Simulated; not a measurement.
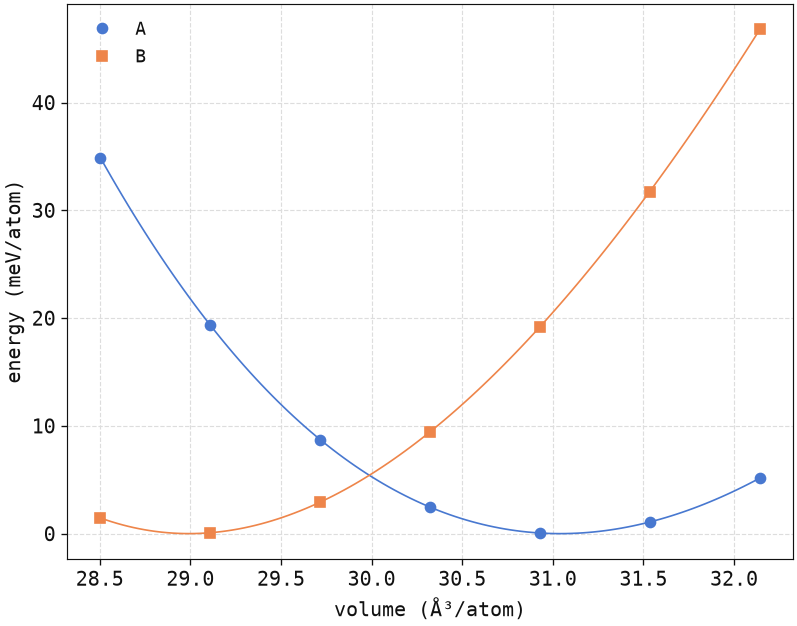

The figure compares two calculations of the energy against volume, each curve from its own zero. The first is for Pb, space group Fm-3m (No. 225).

The cell holds 1 atom.

How it was computed, with an electronic-structure code: plane-wave DFT, no spin polarisation; energies at scaled volumes of the given cell, shape and fractions fixed, counted from the fit's minimum, third-order Birch-Murnaghan fit. Level: r2SCAN.

k mesh 9×9×9; occupations Fermi–Dirac; smearing width 0.05 eV; potentials built-in PAW; wave cutoff 500 eV; density cutoff 2000 eV.

In the second, the level changes from r2SCAN to LDA. The second calculation uses wave cutoff 420.0 eV.

Q: Which of A and B is the second calculation, and what did the change do?

A: B. The equilibrium volume falls from 31.04 to 28.99 Å³/atom (−6.6 %) and the bulk modulus rises from 45.3 to 54.5 GPa (+20 %).

For both, limits of the calculation: spin-orbit coupling left out, heavy elements.

V0 and the bulk modulus come from third-order Birch–Murnaghan fits.

Wall time of the runs: LDA single point (7 runs), 0.52 to 0.68 s each; r2SCAN single point (7 runs), 1.3 to 1.7 s each; LDA equation of state, 4.1 s; r2SCAN equation of state, 10 s. They ran on 2 threads of Arm Neoverse V1. Each time covers all that its run computed. The hosts were shared, and the program was a development build.
